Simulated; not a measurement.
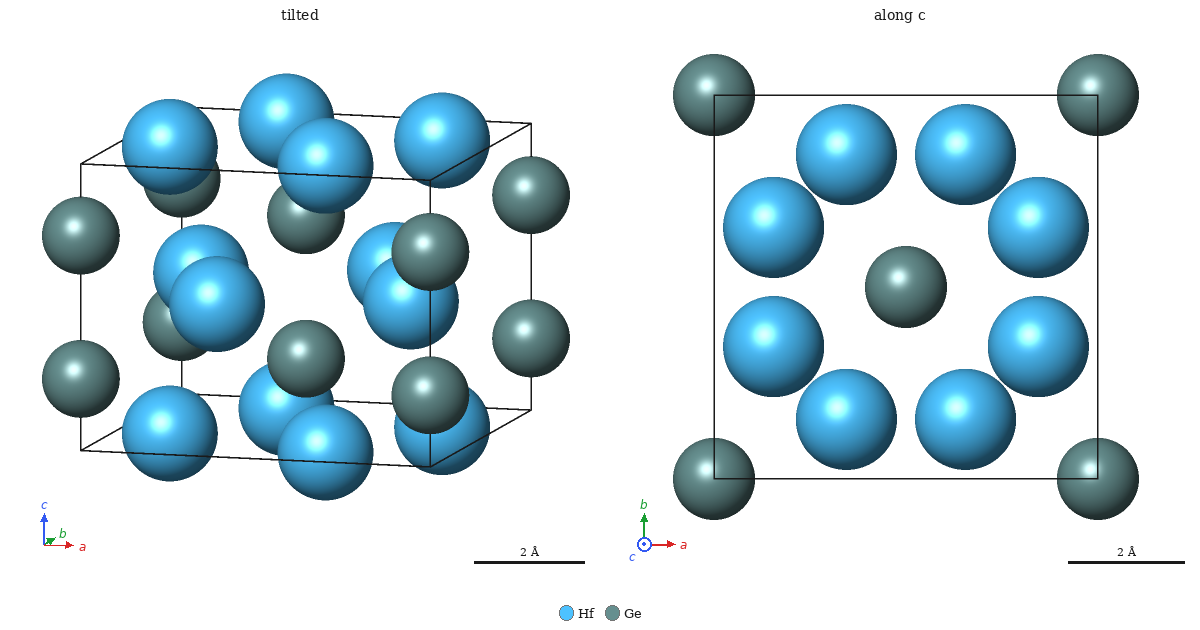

View slightly off an axis and along the c axis, drawn as a spheres-only model. The box is the conventional unit cell; atoms on or close to its faces, edges and corners are drawn wherever they repeat. Cell: a = 6.64 Å, b = 6.64 Å, c = 5.30 Å, α = 90.00°, β = 90.00°, γ = 90.00°.

The starting point was a structure listed in the Materials Project. Earlier steps of the study, as a rule a relaxation of our own, may have changed the cell and positions, so they can lie some per cent off the listed ones. It was the input of a calculation with the program.

Question: Notes on the structure:

Answer: It has the composition Hf2Ge. Space group I4/mcm (No. 140), lattice body-centred tetragonal. The cell holds 12 atoms (8 Hf, 4 Ge), Z = 4.

The calculation used DFT PBE, scalar-relativistic, plane waves, PAW, with wavefunction cutoff 420 eV, k-points about 0.15 Å⁻¹ apart, Gaussian smearing of 0.1 eV, no spin polarisation.

Question: What is the band gap, if any?

Answer: No gap: in this calculation bands cross the Fermi level.

Question: Predict the Bader charges.

Answer: Hf +0.73 e; Ge -1.46 e.

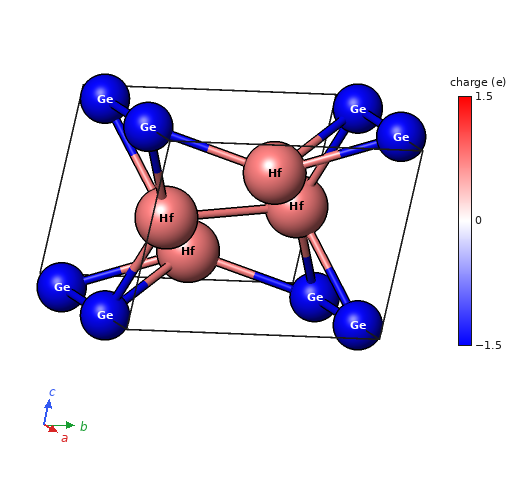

The atoms coloured by those charges. The run's cell of 6 atoms is drawn in a reduced setting, so axes and origin can differ from the first picture.

Question: Is the structure in equilibrium?

Answer: Yes. All forces vanish to within 0.01 eV/Å. The pressure is 0.0 GPa, close to zero.

Run time: the PBE single point behind this (6 atoms in its input) took 3.6 min (wall time) on one thread of Arm Neoverse V1, with a peak memory of 1.2 GiB. Command: `dft run input.yaml --threads 1 --pin off --max-ram 2560MiB --backend cpu --events-out ev --progress --plain --runs-dir out`. The host was shared, and the program was a development build.
